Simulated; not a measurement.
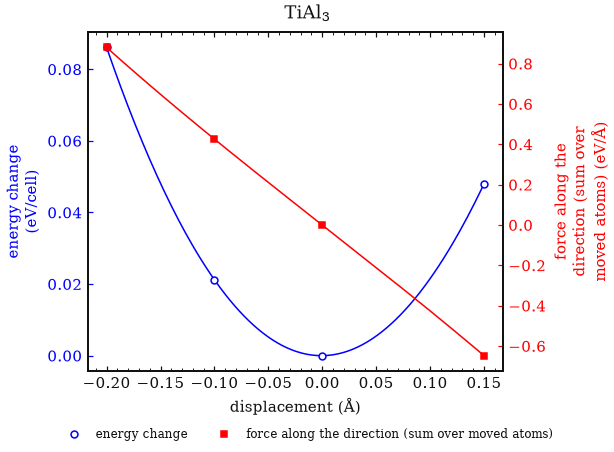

Caption: Energy change and force along the direction (sum over moved atoms) against displacement for TiAl₃, space group I4/mmm (No. 139).

The energy rises on both sides of the starting structure, which is therefore the lowest of these points. The energy change is 0.0861 eV/cell at displacement −0.20 Å and 0.0480 eV/cell at 0.15 Å; the lowest computed point is at displacement 0.00 Å (0.0000 eV/cell), and no other minimum shows among the points. The force along the direction (sum over moved atoms) falls from 0.88 eV/Å at displacement −0.20 Å to −0.65 eV/Å at 0.15 Å, and changes sign near 0.00 Å.

Computed with an electronic-structure code: one atom of a crystal moved along a line, all else fixed, by plane-wave density functional theory with PAW datasets, free energies less that of the undisturbed cell; scalar-relativistic. Level: r2SCAN, no spin polarisation.

- wave cutoff: 500 eV
- k mesh: 18×18×18
- occupations: Gaussian
- smearing width: 0.15 eV
- k shift: (0, 0, 0) (mesh steps)
- start: relaxed
- moved atom: 2
- direction: (0, 0, 1) (Cartesian unit vector)

The given structure:
```xyz
4
Lattice="-1.9120 1.9120 4.2819 1.9120 -1.9120 4.2819 1.9120 1.9120 -4.2819" Properties=species:S:1:pos:R:3 pbc="T T T"
Ti    0.0000    0.0000    0.0000
Al    0.0000    0.0000    4.2819
Al    0.0000    1.9120    2.1410
Al    1.9120    0.0000    2.1410
```

Time and hardware: 4 of the runs behind this (r2SCAN single point; inputs of 4 atoms) took 54 s to 1.9 min of wall time each, on one thread of Intel Xeon at 2.7 GHz. Launch command: `dft run input.yaml --threads 1 --pin off --max-ram 2560MiB --backend cpu --events-out ev --progress --plain --runs-dir out`. The hosts were shared, so the times are rough. The program was a development build.
